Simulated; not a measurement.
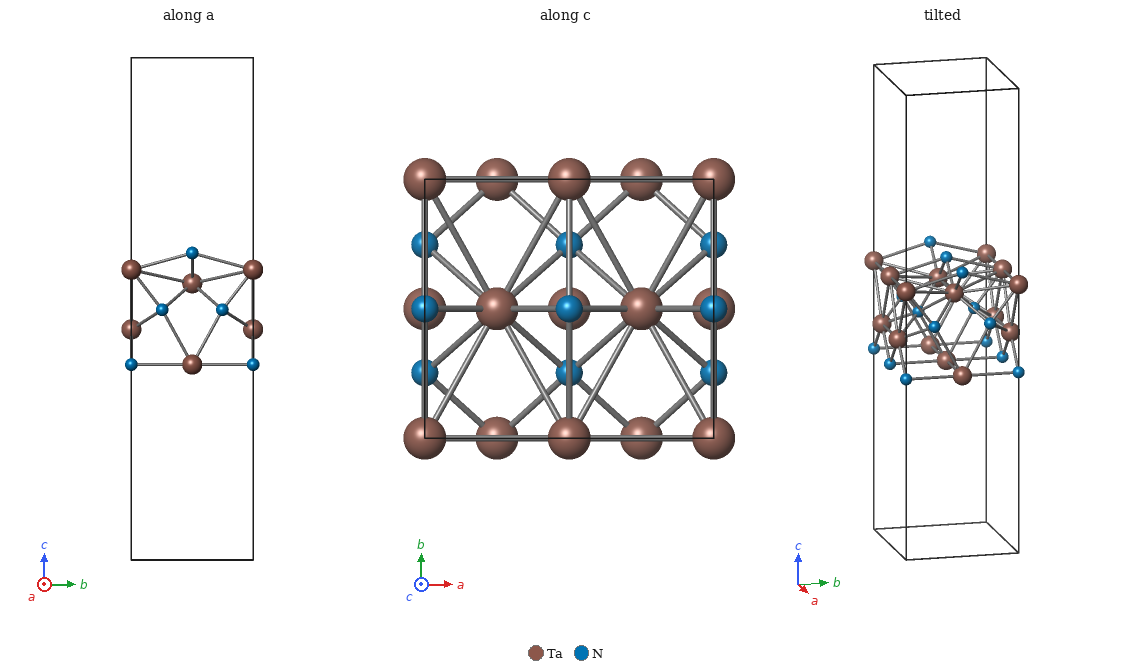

Crystal structure, ball-and-stick style, seen along the a axis, along the c axis and slightly off an axis. The lines enclose the simulation cell; boundary atoms appear with their images. Cell: a = 5.823 Å, b = 5.215 Å, c = 21.516 Å, α = 90.00°, β = 90.00°, γ = 90.00°.

Give a description of the structure.

It has the composition TaN. Counting shared atoms by their share gives 8 Ta, 8 N, or 16 atoms. The coordination, counted out to bonding distance, is Ta 6 to 12 (mean 10.0) and N 4 to 6 (mean 5.0). Some metal-metal contacts may not be counted.

The initial geometry was a structure based on an entry of the Crystallography Open Database, from which, or from its relaxed cell, a slab was cut. The atoms were relaxed in a fixed cell with DFT PBE+D3(BJ), scalar-relativistic, plane waves, PAW, but for six held in place.

Some atoms or directions were held in place while the rest relaxed, and force components of up to 2.9 eV/Å remain.

Timing: a run of the PBE+D3(BJ) relaxation behind this (16 atoms in its input) took 9.7 min (wall time) on 2 threads of Intel Xeon at 2.5 GHz (Skylake/Cascade Lake), with a peak memory of 1.3 GiB. The host was shared with other jobs. The program was a development build.
